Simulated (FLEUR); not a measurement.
# A series of single points on HfTc

System: HfTc (Pm-3m, 2 atoms in the cell).
Method: Kohn-Sham DFT of a periodic cell, PBE, all-electron, no spin polarisation (FLEUR MaX-R8.1 (patched build s14)).

The 7 runs differ only in the geometry, by an even scaling of the cell at fixed fractional positions. The structure derives from an entry of the Crystallography Open Database.

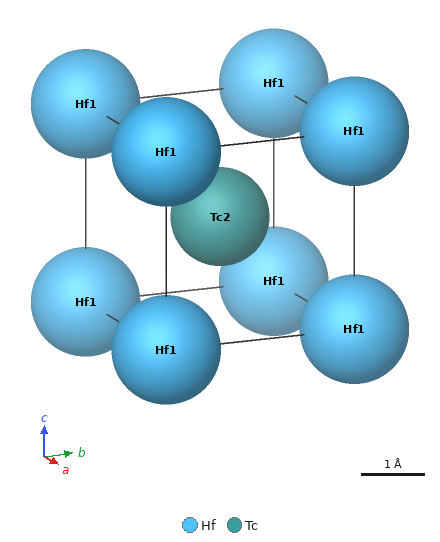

Figure 1. The structure of run 4 (spheres-only view of the cell of the calculation, seen slightly off an axis; atoms are numbered from 1 in the order of the input).

**Input of run 4**
```
<?xml version="1.0" encoding="UTF-8" standalone="no"?>
<fleurInput fleurInputVersion="0.39">
   <comment>
      HfTc                                                                                                
   </comment>
   <calculationSetup>
      <cutoffs Kmax="3.8" Gmax="11.8" GmaxXC="11.8" numbands="0"/>
      <scfLoop itmax="60" minDistance="0.00001" maxIterBroyd="15" imix="Anderson" alpha="0.05" precondParam="0.0" spinf="2.0"/>
      <coreElectrons ctail="T" frcor="F" kcrel="0" coretail_lmax="0"/>
      <xcFunctional name="pbe" relativisticCorrections="F"/>
      <magnetism jspins="1"/>
      <soc l_soc="F" theta="0.0" phi="0.0" spav="F"/>
      <expertModes spex="0" secvar="F"/>
      <geometryOptimization l_f="T" forcealpha="1.0" forcemix="BFGS" epsdisp="0.0005" epsforce="0.0002"/>
      <ldaU l_linMix="F" mixParam="0.05" spinf="1.0"/>
   </calculationSetup>
   <cell>
      <bzIntegration valenceElectrons="41.0" mode="hist" fermiSmearingEnergy="0.00183747">
         <kPointListSelection listName="default-1"/>
         <!-- k-points included here -->
         <xi:include xmlns:xi="http://www.w3.org/2001/XInclude" href="kpts.xml"> </xi:include>
      </bzIntegration>
      <!-- symmetry operations included here -->
      <xi:include xmlns:xi="http://www.w3.org/2001/XInclude" href="sym.xml"> </xi:include>
      <bulkLattice scale="1.0">
         <bravaisMatrix>
            <row-1>    6.1794044274419999     0.0000000000000000     0.0000000000000000</row-1>
            <row-2>    0.0000000000000000     6.1794044274419999     0.0000000000000000</row-2>
            <row-3>    0.0000000000000000     0.0000000000000000     6.1794044274419999</row-3>
         </bravaisMatrix>
      </bulkLattice>
   </cell>
   <atomSpecies>
      <species name="Hafnium (Hf)" element="Hf" atomicNumber="72">
         <mtSphere radius="2.46" gridPoints="839" logIncrement="0.016"/>
         <atomicCutoffs lmax="10" lnonsphr="8"/>
         <electronConfig flipSpins="F">
            <coreConfig>(1s1/2) (2s1/2) (2p1/2) (2p3/2) (3s1/2) (3p1/2) (3p3/2) (4s1/2) (3d3/2) (3d5/2) (4p1/2) (4p3/2) (4d3/2) (4d5/2)</coreConfig>
            <valenceConfig>(5s1/2) (5p1/2) (5p3/2) (6s1/2) (4f5/2) (4f7/2) (5d3/2) (5d5/2)</valenceConfig>
            <stateOccupation state="(5d3/2)" spinUp="0.400000" spinDown="0.400000"/>
            <stateOccupation state="(5d5/2)" spinUp="0.600000" spinDown="0.600000"/>
         </electronConfig>
         <energyParameters s="6" p="6" d="5" f="4"/>
         <lo type="SCLO" l="0" n="5" eDeriv="0"/>
         <lo type="SCLO" l="1" n="5" eDeriv="0"/>
         <lo type="SCLO" l="2" n="5" eDeriv="2"/>
         <lo type="SCLO" l="3" n="4" eDeriv="2"/>
      </species>
      <species name="Technetium (Tc)" element="Tc" atomicNumber="43">
         <mtSphere radius="2.34" gridPoints="801" logIncrement="0.016"/>
         <atomicCutoffs lmax="10" lnonsphr="8"/>
         <electronConfig flipSpins="F">
            <coreConfig>(1s1/2) (2s1/2) (2p1/2) (2p3/2) (3s1/2) (3p1/2) (3p3/2) (3d3/2) (3d5/2)</coreConfig>
            <valenceConfig>(4s1/2) (4p1/2) (4p3/2) (5s1/2) (4d3/2) (4d5/2)</valenceConfig>
            <stateOccupation state="(4d3/2)" spinUp="1.000000" spinDown="1.000000"/>
            <stateOccupation state="(4d5/2)" spinUp="1.500000" spinDown="1.500000"/>
         </electronConfig>
         <energyParameters s="5" p="5" d="4" f="4"/>
         <lo type="SCLO" l="0" n="4" eDeriv="0"/>
         <lo type="SCLO" l="1" n="4" eDeriv="0"/>
         <lo type="SCLO" l="1" n="4" eDeriv="1"/>
         <lo type="SCLO" l="2" n="4" eDeriv="2"/>
         <lo type="SCLO" l="3" n="4" eDeriv="2"/>
      </species>
   </atomSpecies>
   <atomGroups>
      <atomGroup species="Hafnium (Hf)">
         <relPos label="                   1">.0000000000 .0000000000 .0000000000</relPos>
         <force calculate="T" relaxXYZ="TTT"/>
      </atomGroup>
      <atomGroup species="Technetium (Tc)">
         <relPos label="                   2">1.000/2.000 1.000/2.000 1.000/2.000</relPos>
         <force calculate="T" relaxXYZ="TTT"/>
      </atomGroup>
   </atomGroups>
   <output dos="F" band="F" slice="F">
      <checks vchk="F" cdinf="F"/>
      <bandDOS minEnergy="-.5*Htr" maxEnergy="0.5*Htr" sigma="0.015" storeEVData="T"/>
      <vacuumDOS vacdos="F" integ="F" star="F" nstars="0" locx1="0.0" locy1="0.0" locx2="0.0" locy2="0.0" nstm="0" tworkf="0.0"/>
      <unfoldingBand unfoldBand="F" supercellX="1" supercellY="1" supercellZ="1"/>
      <plotting iplot="0" polar="F">
         <plot TwoD="T" vec1="  1.0  0.0  0.0" vec2="  0.0  1.0  0.0" vec3="  0.0  0.0  1.0" zero="  0.0  0.0  0.0" file="plot"/>
      </plotting>
      <chargeDensitySlicing numkpt="0" minEigenval="0.0" maxEigenval="0.0" nnne="0" pallst="F"/>
      <specialOutput eonly="F"/>
      <magneticCircularDichroism mcd="F" energyLo="-10.0" energyUp="0.0"/>
   </output>
  <!-- We include the file relax.xml here to enable relaxations (see documentation) -->
  <xi:include xmlns:xi="http://www.w3.org/2001/XInclude" href="relax.xml"> <xi:fallback/> </xi:include>
</fleurInput>
```

Command:
```bash
inpgen -f crystal.txt -profile fastHighL; fleur
```

Run 2 has the same physical settings and fractional positions; its lattice vectors (Å) are:
```
   3.225805    0.000000    0.000000
   0.000000    3.225805    0.000000
   0.000000    0.000000    3.225805
```

**Results, with one run withheld**

| run | volume per atom (Å³) | free energy per atom, from the lowest run given (meV) |
| --- | --- | --- |
| 1 | 16.434 | 35.06 |
| 2 | 16.784 | ? |
| 3 | 17.133 | 2.87 |
| 4 | 17.483 | 0.00 |
| 5 | 17.833 | 5.04 |
| 6 | 18.182 | 17.11 |
| 7 | 18.532 | 35.99 |

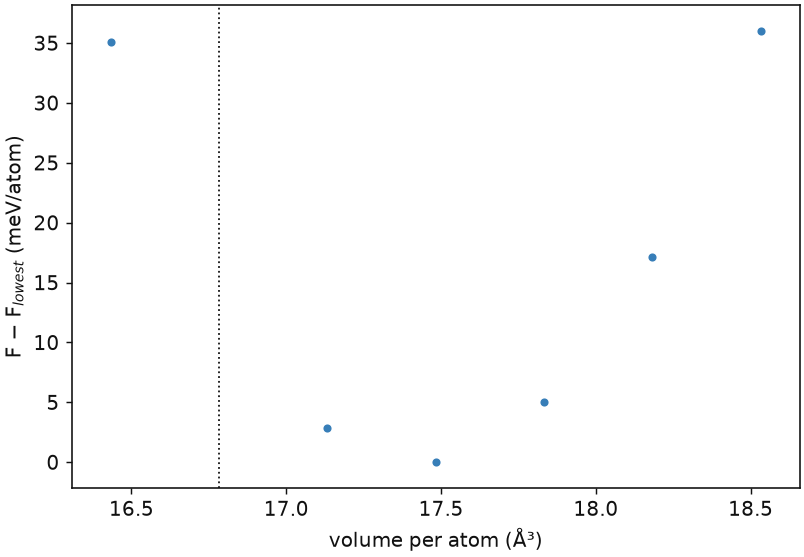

Figure 2. Free energy per atom of the runs given; the dotted line marks run 2.

What should run 2 give?

A cubic polynomial in V^(−2/3) (the Birch–Murnaghan form), fitted to the 6 runs given, misses them by at most 0.05 meV per atom. With x = V^(−2/3) − 0.14793 Å⁻², it reads F = 0.58877 − 1645.1 x + 1.0101e+06 x² − 2.4083e+06 x³ (meV per atom). At run 2 it gives 14.29 meV per atom, and the run itself gives 14.06. The fit has its minimum at 17.431 Å³ per atom, where V d²F/dV² gives 182 GPa: the bulk modulus at this level, since symmetry fixes the shape and the positions.

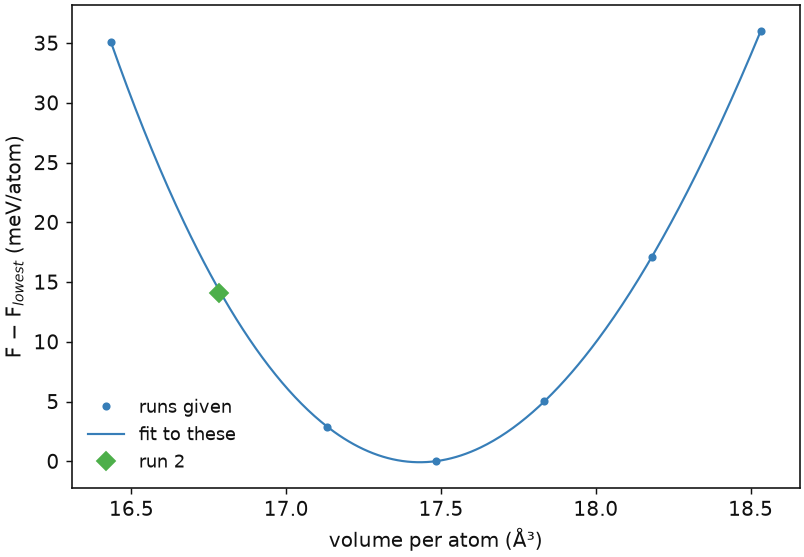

Figure 3. The fit and the withheld run.

**Output (run 2)**
```
Welcome to FLEUR        (www.flapw.de)
      MaX-Release 8.1          (www.max-centre.eu)

 ========== k-point set info ==========
 Selected k-point list: default-1
 k-point list type: mesh
 8 x 8 x 8
 Number of k points: 35

 ------------Calculation Setup---------------------------
 Number of OMP-threads    :            1
 Number of basis functions:          298
 Approximate size of matrices (H+S) per k-point:         0.001 GB
 --------------------------------------------------------

 Iteration:     1   Distance:      14.59683443 me/bohr^3

 Iteration:     2   Distance:      11.73259045 me/bohr^3

 Iteration:     3   Distance:       8.15655116 me/bohr^3

 Iteration:     4   Distance:       4.14666059 me/bohr^3

 Iteration:     5   Distance:       3.03462392 me/bohr^3

 Iteration:     6   Distance:       1.24455056 me/bohr^3

 Iteration:     7   Distance:       1.03249606 me/bohr^3

 Iteration:     8   Distance:       0.17878517 me/bohr^3

 Iteration:     9   Distance:       0.15277447 me/bohr^3

 Iteration:    10   Distance:       0.01760992 me/bohr^3

 Iteration:    11   Distance:       0.00759680 me/bohr^3

 Iteration:    12   Distance:       0.00779771 me/bohr^3

 Iteration:    13   Distance:       0.00079560 me/bohr^3

 Iteration:    14   Distance:       0.00082722 me/bohr^3

 Iteration:    15   Distance:       0.00001912 me/bohr^3

 Iteration:    16   Distance:       0.00001581 me/bohr^3

 Iteration:    17   Distance:       0.00001090 me/bohr^3

 Iteration:    18   Distance:       0.00000656 me/bohr^3

 ********************************************************************
 Run finished successfully
 Stop message:
   all done
 ********************************************************************
```

Notes: Spin–orbit coupling is left out, which matters for Hf.

Wall time of the runs with 2 atoms in the input: PBE equation of state (6 runs), 34 to 42 s each; PBE single point, 76 s. They ran on one thread of Intel Xeon Platinum 8259CL (Skylake/Cascade Lake). Each time covers all that its run computed. The hosts were shared with other jobs, which can slow a run.
